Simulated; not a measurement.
**InP: phonon calculation**

InP (Fm-3m, 2 atoms in the cell), computed with DFT PBE, scalar-relativistic, plane waves, PAW, no spin polarisation.

The structure derives from an entry of the Crystallography Open Database. It belongs to a series of runs on one base structure; here: zone-centre phonons at 30 GPa. Figures and captions count atoms from 1; the log counts them from 0 in places.

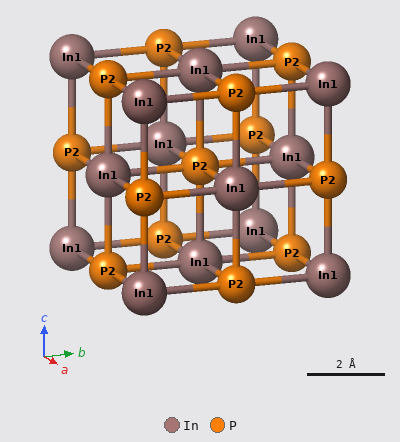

Figure 1. The structure (ball-and-stick view of the cell 4 times as large as that of the calculation, set on its symmetry axes, seen slightly off an axis; atoms are numbered from 1 in the order of the input). Near neighbours in the crystal (not all of them lie inside the picture): In has 6 P at 2.56 Å; P has 6 In at 2.56 Å.

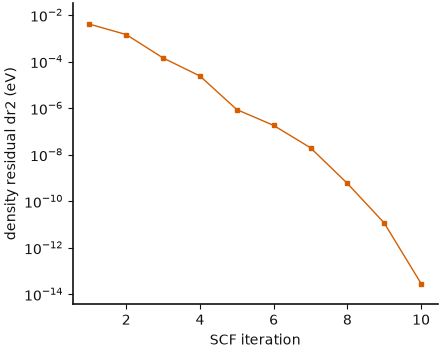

Figure 2. Convergence of the self-consistent field: density residual dr2 against the SCF iteration. The residual falls at every step.

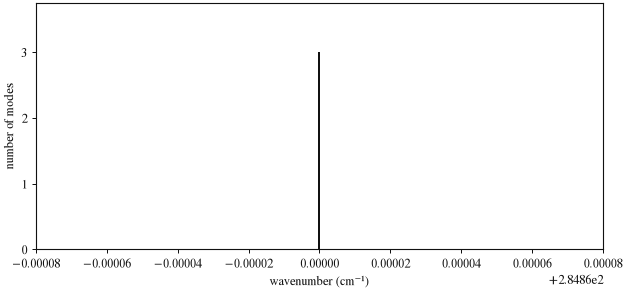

Figure 3. Optical phonons at the zone centre (no LO–TO term); neighbouring modes closer than 3 cm⁻¹ are counted in one stick. 3 modes from 285 to 285 cm⁻¹, none imaginary.

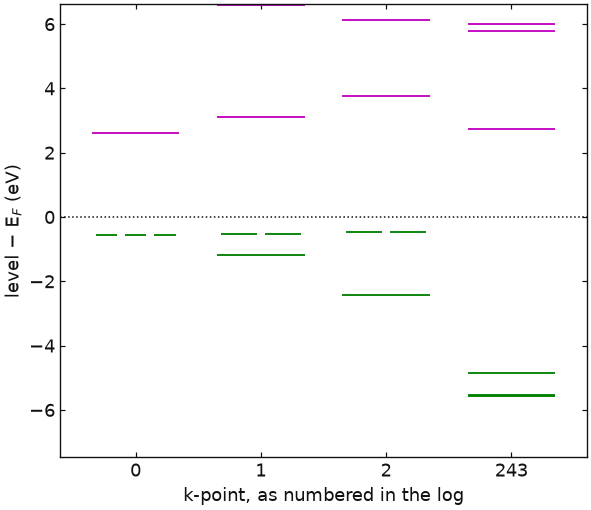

Figure 4. Kohn–Sham levels near the Fermi level (dotted) at the few k-points that the log prints; levels within 0.02 eV of each other stand side by side. The system is metallic on the full mesh.

The input that produced these results follows, with the program's output.

The input
```yaml
crystal:
  lattice:
    - [0.0, 2.5634810397, 2.5634810397]
    - [2.5634810397, 0.0, 2.5634810397]
    - [2.5634810397, 2.5634810397, 0.0]
  atoms:
    - { symbol: In, position: [0.0, 0.0, 0.0] }
    - { symbol: P, position: [0.5, 0.5, 0.5] }
basis:
  ecutwfc: 420
kpoints:
  mp_grid: { grid: [14, 14, 14] }
hamiltonian:
  xc: pbe
scf:
  occupations: { method: fermi_dirac, width: 0.15 }
output:
  eigenvalues: true
phonons:
  method: dfpt
  eigenvectors: true
```

Launched with:
```bash
dft run input.yaml --threads 1 --pin off --max-ram 3072MiB --backend cpu --events-out ev --progress --plain --runs-dir out
```

Log
```
Engine: dft, x86_64-unknown-linux-gnu
Pseudopotentials: kind: paw
Pseudopotential: In, paw, valence charge 13, recommended cutoff 420 eV (normal), In.paw
Pseudopotential: P, paw, valence charge 5, recommended cutoff 420 eV (normal), P.paw
Functional definition: PBE
  parameter kappa = 0.804
  parameter beta = 0.06672455060314922
  exchange = pbe_x(kappa = kappa, mu = beta*pi^2/3)
  correlation = pbe_c(beta = beta)
Crystal: 2 atoms, lattice volume = 33.691 Å³
Basis set: ecut = 420 eV, 645 PW (Γ), exchange–correlation on 50×50×50 points (8 copies of the dense FFT grid, shifted against one another)
Bands: 13, of which v1, the nominal top of the filled ones, is band 9 counted from 1 (8 counted from 0)
Symmetry: 48 space group operations
k-points: 244 of 2744 (irreducible under 8 space group operations, time reversal used)
Non-local potential: In, projectors of the file, l = 0: 2, l = 1: 2, l = 2: 2, l = 3: 2
Non-local potential: P, projectors of the file, l = 0: 2, l = 1: 2, l = 2: 2
PAW form: soft (Blöchl's): semilocal exchange-correlation on the pseudo side does not see the compensation charge
PAW one-centre angular grid: In, 590 points (default); XC on 64 Gauss nodes
PAW one-centre angular grid: P, 110 points (default); XC on 64 Gauss nodes
Initial density: superposition of atomic densities (neutral atoms: chi_scale 0, normalization atom), corrected by the library's trained network
Initial wavefunctions: pseudopotential atomic-orbital guess
Functional: x = pbe(κ = 0.804, μ = 0.2195149727645171), c = pbe(β = 0.06672455060314922)
SCF iter   1: F=—  HF=-6352.891324 eV  |F-HF|=—  |Δ(HF+E_count)|=         —  Δρ=2.63e-3  dr2=4.05e-3  ethr=1.77e-3  ⟨swp⟩=6.1  Hψ=20522  notcnv=0
preconditioner: auto → Kerker (q_TF=auto, 2.458 Å⁻¹)  [metal: Δε(μ)=0.044 eV  Ē_g=15.910 eV  σ=0.150 eV  W_gap=0.07  n_scr=14 (ndim 8)  ℏωp=27.1 eV  f_vac=0.000  D(μ)=0.76/eV (n_scr^D=0)]
SCF iter   2: F=—  HF=-6352.889407 eV  |F-HF|=—  |Δ(HF+E_count)|=   1.92e-3  Δρ=2.00e-3  dr2=1.44e-3  ethr=2.25e-5  ⟨swp⟩=2.2  Hψ=6603  notcnv=0
SCF iter   3: F=—  HF=-6352.889000 eV  |F-HF|=—  |Δ(HF+E_count)|=   4.06e-4  Δρ=5.43e-4  dr2=1.42e-4  ethr=7.99e-6  ⟨swp⟩=2.3  Hψ=5457  notcnv=0
SCF iter   4: F=—  HF=-6352.888970 eV  |F-HF|=—  |Δ(HF+E_count)|=   3.06e-5  Δρ=3.52e-4  dr2=2.38e-5  ethr=7.91e-7  ⟨swp⟩=2.0  Hψ=3955  notcnv=0
SCF iter   5: F=—  HF=-6352.888967 eV  |F-HF|=—  |Δ(HF+E_count)|=   2.28e-6  Δρ=5.04e-5  dr2=8.58e-7  ethr=1.32e-7  ⟨swp⟩=2.0  Hψ=5048  notcnv=0
SCF iter   6: F=—  HF=-6352.888968 eV  |F-HF|=—  |Δ(HF+E_count)|=   8.76e-7  Δρ=2.49e-5  dr2=1.79e-7  ethr=4.77e-9  ⟨swp⟩=2.3  Hψ=4398  notcnv=0
SCF iter   7: F=—  HF=-6352.888968 eV  |F-HF|=—  |Δ(HF+E_count)|=   3.98e-8  Δρ=8.44e-6  dr2=1.95e-8  ethr=9.93e-10  ⟨swp⟩=2.8  Hψ=5720  notcnv=0
SCF iter   8: F=—  HF=-6352.888968 eV  |F-HF|=—  |Δ(HF+E_count)|=   8.13e-9  Δρ=1.40e-6  dr2=5.75e-10  ethr=1.09e-10  ⟨swp⟩=2.0  Hψ=4725  notcnv=0
SCF iter   9: F=—  HF=-6352.888968 eV  |F-HF|=—  |Δ(HF+E_count)|=  2.76e-10  Δρ=2.04e-7  dr2=1.14e-11  ethr=3.20e-12  ⟨swp⟩=2.2  Hψ=5398  notcnv=0
SCF iter  10: F=-6352.888968 eV  HF=-6352.888968 eV  |F-HF|=9.09e-13  |Δ(HF+E_count)|=  1.82e-12  Δρ=1.17e-8  dr2=2.85e-14  ethr=1.00e-12  ⟨swp⟩=6.6  Hψ=16505  notcnv=0
SCF 1 converged in 10 iterations: F = -6352.888968 eV  dr2 = 2.85e-14
  greatest PAW one-centre occupation: 0.981 electrons in one spin orbital (limit 2), on the In atom at site 0 (counted from 0), in its partial waves of l = 2
DFPT response loops at Γ: preconditioner auto → Kerker (q_TF=auto, 2.458 Å⁻¹) (partly filled bands, converged f_vac=0.000); β = 1.00, the filter's whole step (`scf.mixing.beta` (0.50) is not read by the response loops under this deck's `scf.mixing.preconditioner`; to damp them name `kerker` or `kerker_dos`, under which they read `scf.mixing.beta`, and type it under 1.00, their step now; both keys bind the ground state too); Broyden in place of MSR1
SCF converged after 10 iterations
Free energy (F): -6352.888968 eV
Harris-Foulkes:  -6352.888968 eV  (|F-HF|=9.09e-13)
Internal energy: -6352.833871 eV  (E = F + TS)
E sigma→0 (E₀):  -6352.861420 eV
Entropy (-TS):   -0.055097 eV (-27.548 meV/atom)
Fermi energy:    12.984447 eV
--- Per-component energies (eV) ---
  E_band       = 43.298336
  E_kinetic    = 321.304534
  E_local      = -1043.135519  (includes V_loc(G=0)·N_el)
  E_nonlocal   = 403.021592
  E_hartree    = 419.570002
  E_xc         = -280.170791
  E_vxc        = -164.721208  (∫ρ·V_xc dr)
  E_paw        = -4725.403930  (= ΣΔE_a)
  E_vpaw       = -312.311096  (= ΣTr[D̂ρ^β])
  E_aug_tail   = 0.000029  (compensation charges beyond the density's cutoff)
  E_ewald      = -1448.019789
  E_smearing   = -0.055097  (= −TS)
  E_closure    = 0.000000  (closes the sum)
  Σ components = -6352.888968   (vs F -6352.888968, Δ=0.00e0)
--- Band table (eV; the first three rows and the last of 244) ---
  k-point 0: bands = ["-1.7180", "-1.7180", "-1.6810", "-1.6810", "-1.6810", "-1.0633", "12.4321", "12.4321", "12.4321", "15.6029", "20.0291", "20.0291", "20.0291"]
  k-point 1: bands = ["-1.7233", "-1.7233", "-1.6825", "-1.6742", "-1.6742", "-0.9818", "11.8131", "12.4511", "12.4511", "16.0811", "19.5651", "20.0504", "20.0504"]
  k-point 2: bands = ["-1.7416", "-1.7416", "-1.6891", "-1.6515", "-1.6515", "-0.7365", "10.5482", "12.5101", "12.5101", "16.7414", "19.1197", "19.7113", "19.7113"]
  k-point 243: bands = ["-2.2495", "-1.7288", "-1.6826", "-1.6017", "-1.4412", "3.9008", "7.4156", "7.4534", "8.1157", "15.7063", "18.7672", "18.9765", "20.5850"]
--- Phonons (Γ-DFPT): 2 representative perturbations + reference, on 244 of 2744 k-points (Σ response iterations 6) ---
  k mesh reduced under 8 symmetry operations, with k and −k counted as one. Each operation leaves every solved perturbation unchanged. A smaller set is not used because it would not reduce the number of displacements times k-points to solve
  ASR residual: 5.320e-6 → 0.000e0 eV/Å²; symmetrization residual: 7.591e-6 eV/Å²
  ASR residual per site (eV/Å²): 5.32e-6 3.80e-7
  Γ frequencies (cm⁻¹): 0.00 0.00 0.00 284.86 284.86 284.86
  non-analytic LO–TO correction: not included (Born effective charges unavailable; polar crystals: no LO–TO splitting at Γ)
```

Results in brief

- outcome: converged
- space group (tolerance 0.01 Å): Fm-3m (225)
- electrons treated: 18
- free energy: −6352.8890 eV
- Fermi energy: 12.984 eV
- gap on the k-point mesh: none (metallic)
- hardware: 1 thread of Intel Xeon @ 2.70GHz, 189 GiB of memory available, shared host
- wall time: 30 s
- peak memory: 0.67 GiB

Results are sensitive to the k-point mesh.
